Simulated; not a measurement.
Molecular dynamics, with input and output: CaCl$_{2}$ (part 1 of 4)

System: CaCl$_{2}$ (Pnnm, 18 atoms in the cell).
Method: DFT PBE, scalar-relativistic, plane waves, PAW, no spin polarisation.

The structure derives from an entry of the Crystallography Open Database. Some settings of this run were made unusual or wrong on purpose. Figures and captions count atoms from 1; the log counts them from 0 in places.

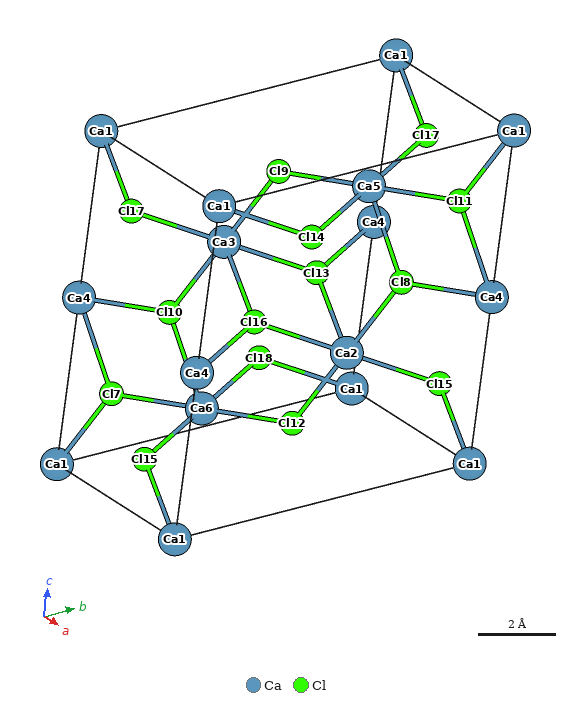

Fig. 1: The structure as given in the input (ball-and-stick view of the cell of the calculation, seen slightly off an axis; atoms are numbered from 1 in the order of the input).

## What the run reported

```tsv
quantity	value
outcome	finished
mean temperature over the second half	2419 K
trajectory	30 steps, 360 fs
ensemble	npt_langevin
temperature in the input	2600.0 K
time step	12.0 fs
space group of the start (tolerance 0.01 Å)	Pnnm (58)
electrons treated	144
potential energy (free energy of the electrons) (last step)	−23891.9372 eV
Fermi energy (last step)	3.747 eV
pressure (without the kinetic term) (last step)	−0.01 GPa
largest force (length of the vector) (last step)	2.845 eV/Å
hardware	4 threads of Intel Xeon (Granite Rapids), 192 GiB of memory available, shared host
wall time	68 s (CPU time 4.2 min)
peak memory	0.99 GiB
```

Some settings of this run were drawn to be unusual or wrong. It finished; results that depend on the unusual settings are not reference values. The k-point mesh is coarse (a preliminary or cheap run), so energies and forces are approximate. The program warns: the SCF threshold is looser than advised for the printed stress. So short a trajectory is not equilibrated. The logged temperature at the start can lie below the typed one, since it is counted over all degrees of freedom.

## Input file
```yaml
crystal:
  lattice:
    - [6.4414279204, 0.0, -4.3355764849]
    - [0.0, 6.6375611424, -4.3355764849]
    - [6.4414279204, 6.6375611424, 4.3355764849]
  atoms:
    - { symbol: Ca, position: [0.0, 0.0, 0.0] }
    - { symbol: Ca, position: [0.6666666667, 0.6666666667, 0.3333333333] }
    - { symbol: Ca, position: [0.3333333333, 0.3333333333, 0.6666666667] }
    - { symbol: Ca, position: [0.0, 0.0, 0.5] }
    - { symbol: Ca, position: [0.6666666667, 0.6666666667, 0.8333333333] }
    - { symbol: Ca, position: [0.3333333333, 0.3333333333, 0.1666666667] }
    - { symbol: Cl, position: [0.075, 0.125, 0.2] }
    - { symbol: Cl, position: [0.7416666667, 0.7916666667, 0.5333333333] }
    - { symbol: Cl, position: [0.4083333333, 0.4583333333, 0.8666666667] }
    - { symbol: Cl, position: [0.2583333333, 0.2083333333, 0.4666666667] }
    - { symbol: Cl, position: [0.925, 0.875, 0.8] }
    - { symbol: Cl, position: [0.5916666667, 0.5416666667, 0.1333333333] }
    - { symbol: Cl, position: [0.2916666667, 0.6916666667, 0.4833333333] }
    - { symbol: Cl, position: [0.9583333333, 0.3583333333, 0.8166666667] }
    - { symbol: Cl, position: [0.625, 0.025, 0.15] }
    - { symbol: Cl, position: [0.7083333333, 0.3083333333, 0.5166666667] }
    - { symbol: Cl, position: [0.375, 0.975, 0.85] }
    - { symbol: Cl, position: [0.0416666667, 0.6416666667, 0.1833333333] }
basis:
  ecutwfc: 420
kpoints:
  mp_grid: { grid: [2, 2, 1], shift: [0.5, 0.5, 0.0] }
hamiltonian:
  xc: pbe
scf:
  occupations: { method: fermi_dirac, width: 0.2241 }
  lower_state_search: "off"
  convergence: { dr2_threshold: 1.0e-07 }
output:
  forces: true
  stress: true
md:
  timestep: 12.0
  n_steps: 30
  ensemble: npt_langevin
  temperature: 2600.0
  initial_velocities: maxwell_boltzmann
  seed: 40224
  friction: 0.05
  pressure: 2.0
```

Launch command:
```bash
dft run input.yaml --threads 4 --pin off --max-ram 5120MiB --backend cpu --events-out ev --progress --plain --runs-dir out
```

## Output
```
Warning: md: disabling space-group detection — thermal motion breaks the input geometry's symmetry, so no spatial operation reduces the k-mesh or symmetrises the density; time reversal is kept, so that k and −k are solved as one point where they differ and the mesh holds both, and exact exchange and, on two spinor components, a DFT+U term hold to it where the run has them: on two components no moment then forms, and a state that bears one, which a typed moment (crystal.atoms[].spin; refused beside efield: under a hybrid functional) reaches, can lie lower, under hf by electronvolts; crystal.symmetry.detect: false (a key that needs symmetry detection or time reversal refuses this as the deck is read) with time_reversal: false beside it drops time reversal too
Warning: md.ensemble: scf.convergence.dr2_threshold = 1e-7 eV (the SCF's general default) is looser than the 9e-8 eV advised for a trajectory that moves its cell on the stress, at its friction, temperature and timestep (5e-9 eV for each atom of the cell: 18). What an SCF threshold leaves in a stress goes as its square root, and in the free energy as the threshold itself, and one threshold admits the most on a small cell: of the crystals measured, under no hybrid functional and no lock of the moments, on runs that ended without the residual-converged pass, on stresses that held no estimate of that error, the worst erred by over 100 MPa in a component at 1e-7 eV an atom and by under 5 at 1e-10. Set scf.convergence.dr2_threshold to 9e-8 eV or tighter. The threshold is an SCF's pass mark: one that does not reach it within its budget of iterations ends unconverged, or closes short of it on a stop that the run arms, and scf.convergence.dr2_threshold's page says what that costs each kind of run
band count auto-derived: 97 (N_el = 144.0; filled up to band 72; 90 by the electrons, moments and atoms)
Engine: dft, x86_64-unknown-linux-gnu
Pseudopotentials: kind: paw
Pseudopotential: Ca, paw, valence charge 10, recommended cutoff 420 eV (normal), Ca.paw
Pseudopotential: Cl, paw, valence charge 7, recommended cutoff 420 eV (normal), Cl.paw
Functional definition: PBE
  parameter kappa = 0.804
  parameter beta = 0.06672455060314922
  exchange = pbe_x(kappa = kappa, mu = beta*pi^2/3)
  correlation = pbe_c(beta = beta)
Crystal: 18 atoms, lattice volume = 556.108 Å³
Basis set: ecut = 420 eV (smoothed over ±3.0 %; plane waves to 437.0 eV, density to 1747.9 eV), 11563 PW (Γ), exchange–correlation on 108×120×144 points (8 copies of the dense FFT grid, shifted against one another)
Bands: 97, of which v1, the nominal top of the filled ones, is band 72 counted from 1 (71 counted from 0)
Symmetry: 1 space group operations
k-points: 2 of 4 (time reversal used)
Non-local potential: Ca, projectors of the file, l = 0: 3, l = 1: 2, l = 2: 2
Non-local potential: Cl, projectors of the file, l = 0: 2, l = 1: 2, l = 2: 2
PAW form: soft (Blöchl's): semilocal exchange-correlation on the pseudo side does not see the compensation charge
PAW one-centre angular grid: Ca, 110 points (default); XC on 64 Gauss nodes
PAW one-centre angular grid: Cl, 110 points (default); XC on 64 Gauss nodes
Initial density: superposition of atomic densities (neutral atoms: chi_scale 0, normalization atom), corrected by the library's trained network
Initial wavefunctions: pseudopotential atomic-orbital guess
Functional: x = pbe(κ = 0.804, μ = 0.2195149727645171), c = pbe(β = 0.06672455060314922)
SCF iter   1: F=—  HF=-23898.216872 eV  |F-HF|=—  |Δ(HF+E_count)|=         —  Δρ=6.26e-4  dr2=2.28e-3  ethr=1.77e-3  ⟨swp⟩=12.0  Hψ=1054  notcnv=0
preconditioner: auto → Resta (q_TF=auto, 2.178 Å⁻¹)  ε∞=3.3  [insulator: Δε(μ)=5.569 eV  Ē_g=10.245 eV  σ=0.224 eV  W_gap=1.00  n_scr=102 (ndim 8)  ℏωp=15.4 eV  f_vac=0.105  D(μ)=0.00/eV (n_scr^D=0)  ε∞_Penn≈3.3]
SCF iter   2: F=—  HF=-23898.222760 eV  |F-HF|=—  |Δ(HF+E_count)|=   5.89e-3  Δρ=4.58e-4  dr2=1.44e-3  ethr=1.58e-6  ⟨swp⟩=2.0  Hψ=393  notcnv=0
SCF iter   3: F=—  HF=-23898.222762 eV  |F-HF|=—  |Δ(HF+E_count)|=   1.73e-6  Δρ=2.72e-4  dr2=4.51e-4  ethr=1.00e-6  ⟨swp⟩=2.5  Hψ=286  notcnv=0
SCF iter   4: F=—  HF=-23898.223072 eV  |F-HF|=—  |Δ(HF+E_count)|=   3.10e-4  Δρ=8.92e-5  dr2=4.07e-5  ethr=3.13e-7  ⟨swp⟩=2.0  Hψ=282  notcnv=0
SCF iter   5: F=—  HF=-23898.222875 eV  |F-HF|=—  |Δ(HF+E_count)|=   1.97e-4  Δρ=4.78e-5  dr2=2.41e-5  ethr=2.83e-8  ⟨swp⟩=2.0  Hψ=290  notcnv=0
SCF iter   6: F=—  HF=-23898.222869 eV  |F-HF|=—  |Δ(HF+E_count)|=   6.17e-6  Δρ=2.08e-5  dr2=4.98e-6  ethr=1.68e-8  ⟨swp⟩=2.0  Hψ=234  notcnv=0
SCF iter   7: F=—  HF=-23898.222867 eV  |F-HF|=—  |Δ(HF+E_count)|=   1.52e-6  Δρ=6.30e-6  dr2=4.55e-7  ethr=3.46e-9  ⟨swp⟩=2.5  Hψ=312  notcnv=0
SCF iter   8: F=-23898.222867 eV  HF=-23898.222867 eV  |F-HF|=2.81e-8  |Δ(HF+E_count)|=   1.37e-7  Δρ=1.74e-6  dr2=3.65e-8  ethr=6.94e-11  ⟨swp⟩=3.0  Hψ=623  notcnv=0
SCF 1 converged in 8 iterations: F = -23898.222867 eV  dr2 = 3.65e-8
  greatest PAW one-centre occupation: 0.995 electrons in one spin orbital (limit 2), on the Ca atom at site 3 (counted from 0), in its partial waves of l = 0
md step     0: t =     0.00 fs  T =  2455.6 K  F+E_penalty+E_count = -23898.22286686 eV  E_kin = 5.713292 eV  conserved = -23886.98388992 eV  P_inst = -0.9329 GPa  V = 556.1076 Å³  selection 1  (8 SCF iters)
Crystal: 18 atoms, lattice volume = 555.917 Å³
Basis set: ecut = 420 eV (smoothed over ±3.0 %; plane waves to 437.0 eV, density to 1747.9 eV), 11561 PW (Γ), exchange–correlation on 108×120×144 points (8 copies of the dense FFT grid, shifted against one another)
Initial density: handed on by an earlier stage of this run
Initial wavefunctions: those handed on with the density
iter 1 solved again at ethr=5.47e-4 eV; its pass at ethr=3.10e-3 eV (dr2=7.88e-1 eV) is discarded
SCF iter   1: F=—  HF=-23897.791724 eV  |F-HF|=—  |Δ(HF+E_count)|=         —  Δρ=1.04e-2  dr2=7.98e-1  ethr=5.47e-4  ⟨swp⟩=1.0  Hψ=1256  notcnv=0
preconditioner: auto → Resta (q_TF=auto, 2.178 Å⁻¹)  ε∞=3.3  [insulator: Δε(μ)=4.972 eV  Ē_g=10.175 eV  σ=0.224 eV  W_gap=1.00  n_scr=102 (ndim 8)  ℏωp=15.4 eV  f_vac=0.103  D(μ)=0.00/eV (n_scr^D=0)  ε∞_Penn≈3.3]
SCF iter   2: F=—  HF=-23897.565358 eV  |F-HF|=—  |Δ(HF+E_count)|=   2.26e-1  Δρ=4.47e-3  dr2=1.37e-1  ethr=5.47e-4  ⟨swp⟩=2.0  Hψ=212  notcnv=0
SCF iter   3: F=—  HF=-23897.539051 eV  |F-HF|=—  |Δ(HF+E_count)|=   2.63e-2  Δρ=1.14e-3  dr2=7.82e-3  ethr=9.49e-5  ⟨swp⟩=2.5  Hψ=297  notcnv=0
SCF iter   4: F=—  HF=-23897.540125 eV  |F-HF|=—  |Δ(HF+E_count)|=   1.07e-3  Δρ=1.97e-4  dr2=3.19e-4  ethr=5.43e-6  ⟨swp⟩=2.0  Hψ=266  notcnv=0
SCF iter   5: F=—  HF=-23897.540341 eV  |F-HF|=—  |Δ(HF+E_count)|=   2.16e-4  Δρ=5.98e-5  dr2=3.75e-5  ethr=2.22e-7  ⟨swp⟩=2.0  Hψ=277  notcnv=0
SCF iter   6: F=—  HF=-23897.539949 eV  |F-HF|=—  |Δ(HF+E_count)|=   3.92e-4  Δρ=1.41e-5  dr2=2.24e-6  ethr=2.61e-8  ⟨swp⟩=2.0  Hψ=313  notcnv=0
SCF iter   7: F=—  HF=-23897.539951 eV  |F-HF|=—  |Δ(HF+E_count)|=   2.02e-6  Δρ=4.53e-6  dr2=1.61e-7  ethr=1.56e-9  ⟨swp⟩=2.0  Hψ=316  notcnv=0
SCF iter   8: F=-23897.539951 eV  HF=-23897.539951 eV  |F-HF|=7.31e-9  |Δ(HF+E_count)|=   1.10e-7  Δρ=1.29e-6  dr2=1.37e-8  ethr=6.94e-11  ⟨swp⟩=4.0  Hψ=621  notcnv=0
SCF 2 converged in 8 iterations: F = -23897.539951 eV  dr2 = 1.37e-8
  greatest PAW one-centre occupation: 0.995 electrons in one spin orbital (limit 2), on the Ca atom at site 0 (counted from 0), in its partial waves of l = 0
md step     1: t =    12.00 fs  T =  2643.8 K  F+E_penalty+E_count = -23897.53995071 eV  E_kin = 6.151161 eV  conserved = -23887.03824030 eV  P_inst = -0.3855 GPa  V = 555.9168 Å³  selection 1  (8 SCF iters)
[... from here on the SCF iterations and repeated set-up lines of each step are left out, up to the last step ...]
SCF 3 converged in 8 iterations: F = -23895.653777 eV  dr2 = 1.01e-8
md step     2: t =    24.00 fs  T =  2581.8 K  F+E_penalty+E_count = -23895.65377668 eV  E_kin = 6.007106 eV  conserved = -23886.90753049 eV  P_inst = 0.9275 GPa  V = 556.0906 Å³  selection 1  (8 SCF iters)
SCF 4 converged in 8 iterations: F = -23894.486738 eV  dr2 = 6.35e-9
md step     3: t =    36.00 fs  T =  1648.0 K  F+E_penalty+E_count = -23894.48673756 eV  E_kin = 3.834264 eV  conserved = -23886.86773130 eV  P_inst = 1.3532 GPa  V = 556.2191 Å³  selection 1  (8 SCF iters)
SCF 5 converged in 8 iterations: F = -23894.928424 eV  dr2 = 1.47e-8
md step     4: t =    48.00 fs  T =  2657.7 K  F+E_penalty+E_count = -23894.92842350 eV  E_kin = 6.183711 eV  conserved = -23887.01523654 eV  P_inst = 1.5326 GPa  V = 556.1329 Å³  selection 1  (8 SCF iters)
SCF 6 converged in 8 iterations: F = -23894.895984 eV  dr2 = 2.52e-8
md step     5: t =    60.00 fs  T =  2623.1 K  F+E_penalty+E_count = -23894.89598416 eV  E_kin = 6.103058 eV  conserved = -23887.00457791 eV  P_inst = 1.5939 GPa  V = 556.1587 Å³  selection 1  (8 SCF iters)
SCF 7 converged in 8 iterations: F = -23893.620180 eV  dr2 = 1.47e-8
md step     6: t =    72.00 fs  T =  1890.9 K  F+E_penalty+E_count = -23893.62017989 eV  E_kin = 4.399456 eV  conserved = -23886.90037250 eV  P_inst = 2.1814 GPa  V = 556.5398 Å³  selection 1  (8 SCF iters)
SCF 8 converged in 8 iterations: F = -23893.094638 eV  dr2 = 2.55e-8
md step     7: t =    84.00 fs  T =  1756.9 K  F+E_penalty+E_count = -23893.09463842 eV  E_kin = 4.087664 eV  conserved = -23886.84139370 eV  P_inst = 2.3084 GPa  V = 557.0614 Å³  selection 1  (8 SCF iters)
SCF 9 converged in 8 iterations: F = -23893.855791 eV  dr2 = 1.49e-8
md step     8: t =    96.00 fs  T =  1968.9 K  F+E_penalty+E_count = -23893.85579148 eV  E_kin = 4.581004 eV  conserved = -23887.05673326 eV  P_inst = 1.4972 GPa  V = 557.1902 Å³  selection 1  (8 SCF iters)
SCF 10 converged in 8 iterations: F = -23893.921061 eV  dr2 = 1.91e-8
md step     9: t =   108.00 fs  T =  3436.4 K  F+E_penalty+E_count = -23893.92106133 eV  E_kin = 7.995351 eV  conserved = -23886.94379557 eV  P_inst = 2.0242 GPa  V = 557.2954 Å³  selection 1  (8 SCF iters)
SCF 11 converged in 8 iterations: F = -23893.603072 eV  dr2 = 2.54e-8
md step    10: t =   120.00 fs  T =  3365.4 K  F+E_penalty+E_count = -23893.60307244 eV  E_kin = 7.830103 eV  conserved = -23886.92952428 eV  P_inst = 2.6338 GPa  V = 557.0921 Å³  selection 1  (8 SCF iters)
SCF 12 converged in 8 iterations: F = -23892.541116 eV  dr2 = 1.67e-8
md step    11: t =   132.00 fs  T =  2984.4 K  F+E_penalty+E_count = -23892.54111632 eV  E_kin = 6.943685 eV  conserved = -23886.84844435 eV  P_inst = 3.2016 GPa  V = 556.5816 Å³  selection 1  (8 SCF iters)
SCF 13 converged in 8 iterations: F = -23892.613878 eV  dr2 = 4.06e-8
md step    12: t =   144.00 fs  T =  2205.2 K  F+E_penalty+E_count = -23892.61387777 eV  E_kin = 5.130864 eV  conserved = -23886.97138711 eV  P_inst = 1.9088 GPa  V = 556.2170 Å³  selection 1  (8 SCF iters)
SCF 14 converged in 8 iterations: F = -23893.549725 eV  dr2 = 2.13e-8
md step    13: t =   156.00 fs  T =  3814.0 K  F+E_penalty+E_count = -23893.54972532 eV  E_kin = 8.873912 eV  conserved = -23887.15366946 eV  P_inst = 1.1181 GPa  V = 555.2341 Å³  selection 1  (8 SCF iters)
SCF 15 converged in 8 iterations: F = -23893.530107 eV  dr2 = 4.15e-8
md step    14: t =   168.00 fs  T =  3116.4 K  F+E_penalty+E_count = -23893.53010659 eV  E_kin = 7.250947 eV  conserved = -23886.98495879 eV  P_inst = 0.3559 GPa  V = 554.0408 Å³  selection 1  (8 SCF iters)
SCF 16 converged in 8 iterations: F = -23893.252671 eV  dr2 = 1.78e-8
md step    15: t =   180.00 fs  T =  2757.8 K  F+E_penalty+E_count = -23893.25267096 eV  E_kin = 6.416549 eV  conserved = -23887.15018899 eV  P_inst = 0.2324 GPa  V = 553.6835 Å³  selection 1  (8 SCF iters)
SCF 17 converged in 8 iterations: F = -23892.123490 eV  dr2 = 3.04e-8
md step    16: t =   192.00 fs  T =  2501.8 K  F+E_penalty+E_count = -23892.12349016 eV  E_kin = 5.820908 eV  conserved = -23886.95372142 eV  P_inst = 1.0382 GPa  V = 553.8569 Å³  selection 1  (8 SCF iters)
SCF 18 converged in 8 iterations: F = -23891.155699 eV  dr2 = 1.24e-8
md step    17: t =   204.00 fs  T =  2467.9 K  F+E_penalty+E_count = -23891.15569926 eV  E_kin = 5.742049 eV  conserved = -23887.09694785 eV  P_inst = 2.2201 GPa  V = 554.5430 Å³  selection 1  (8 SCF iters)
SCF 19 converged in 8 iterations: F = -23890.806978 eV  dr2 = 2.20e-8
md step    18: t =   216.00 fs  T =  2660.9 K  F+E_penalty+E_count = -23890.80697790 eV  E_kin = 6.190947 eV  conserved = -23887.11045466 eV  P_inst = 3.1018 GPa  V = 555.4285 Å³  selection 1  (8 SCF iters)
SCF 20 converged in 8 iterations: F = -23891.495146 eV  dr2 = 1.95e-8
md step    19: t =   228.00 fs  T =  2398.5 K  F+E_penalty+E_count = -23891.49514561 eV  E_kin = 5.580453 eV  conserved = -23886.91134728 eV  P_inst = 2.5434 GPa  V = 556.3710 Å³  selection 1  (8 SCF iters)
SCF 21 converged in 8 iterations: F = -23892.724018 eV  dr2 = 2.34e-8
md step    20: t =   240.00 fs  T =  2498.2 K  F+E_penalty+E_count = -23892.72401783 eV  E_kin = 5.812519 eV  conserved = -23886.96540343 eV  P_inst = 1.8081 GPa  V = 557.0093 Å³  selection 1  (8 SCF iters)
SCF 22 converged in 8 iterations: F = -23893.203172 eV  dr2 = 1.30e-8
md step    21: t =   252.00 fs  T =  2741.6 K  F+E_penalty+E_count = -23893.20317200 eV  E_kin = 6.378847 eV  conserved = -23887.00188676 eV  P_inst = 1.9268 GPa  V = 557.4894 Å³  selection 1  (8 SCF iters)
SCF 23 converged in 8 iterations: F = -23892.760363 eV  dr2 = 2.48e-8
md step    22: t =   264.00 fs  T =  2259.7 K  F+E_penalty+E_count = -23892.76036264 eV  E_kin = 5.257551 eV  conserved = -23886.92434918 eV  P_inst = 2.4651 GPa  V = 557.7123 Å³  selection 1  (8 SCF iters)
SCF 24 converged in 8 iterations: F = -23892.151924 eV  dr2 = 1.11e-8
md step    23: t =   276.00 fs  T =  2211.2 K  F+E_penalty+E_count = -23892.15192359 eV  E_kin = 5.144684 eV  conserved = -23886.78322065 eV  P_inst = 3.1119 GPa  V = 557.6963 Å³  selection 1  (8 SCF iters)
SCF 25 converged in 8 iterations: F = -23892.743184 eV  dr2 = 1.02e-8
md step    24: t =   288.00 fs  T =  2826.4 K  F+E_penalty+E_count = -23892.74318431 eV  E_kin = 6.576214 eV  conserved = -23886.94625628 eV  P_inst = 2.7594 GPa  V = 558.1856 Å³  selection 1  (8 SCF iters)
SCF 26 converged in 8 iterations: F = -23892.920764 eV  dr2 = 7.81e-9
md step    25: t =   300.00 fs  T =  2651.8 K  F+E_penalty+E_count = -23892.92076414 eV  E_kin = 6.169776 eV  conserved = -23886.84126438 eV  P_inst = 2.0928 GPa  V = 559.1704 Å³  selection 1  (8 SCF iters)
SCF 27 converged in 8 iterations: F = -23893.292921 eV  dr2 = 9.51e-9
md step    26: t =   312.00 fs  T =  2280.9 K  F+E_penalty+E_count = -23893.29292140 eV  E_kin = 5.306983 eV  conserved = -23886.90295988 eV  P_inst = 1.1701 GPa  V = 560.4931 Å³  selection 1  (8 SCF iters)
SCF 28 converged in 8 iterations: F = -23893.404450 eV  dr2 = 1.78e-8
md step    27: t =   324.00 fs  T =  2294.6 K  F+E_penalty+E_count = -23893.40445041 eV  E_kin = 5.338731 eV  conserved = -23886.95732752 eV  P_inst = 0.5702 GPa  V = 561.7666 Å³  selection 1  (8 SCF iters)
SCF 29 converged in 8 iterations: F = -23892.747320 eV  dr2 = 9.38e-9
md step    28: t =   336.00 fs  T =  2236.7 K  F+E_penalty+E_count = -23892.74731993 eV  E_kin = 5.204036 eV  conserved = -23886.90043043 eV  P_inst = 0.8640 GPa  V = 562.6708 Å³  selection 1  (8 SCF iters)
SCF 30 converged in 8 iterations: F = -23892.184130 eV  dr2 = 9.84e-9
md step    29: t =   348.00 fs  T =  2057.5 K  F+E_penalty+E_count = -23892.18413028 eV  E_kin = 4.787178 eV  conserved = -23886.81164542 eV  P_inst = 0.8419 GPa  V = 564.0009 Å³  selection 1  (8 SCF iters)
Crystal: 18 atoms, lattice volume = 565.158 Å³
Basis set: ecut = 420 eV (smoothed over ±3.0 %; plane waves to 437.0 eV, density to 1747.9 eV), 11745 PW (Γ), exchange–correlation on 108×120×144 points (8 copies of the dense FFT grid, shifted against one another)
iter 1 solved again at ethr=4.00e-4 eV; its pass at ethr=3.10e-3 eV (dr2=5.76e-1 eV) is discarded
```
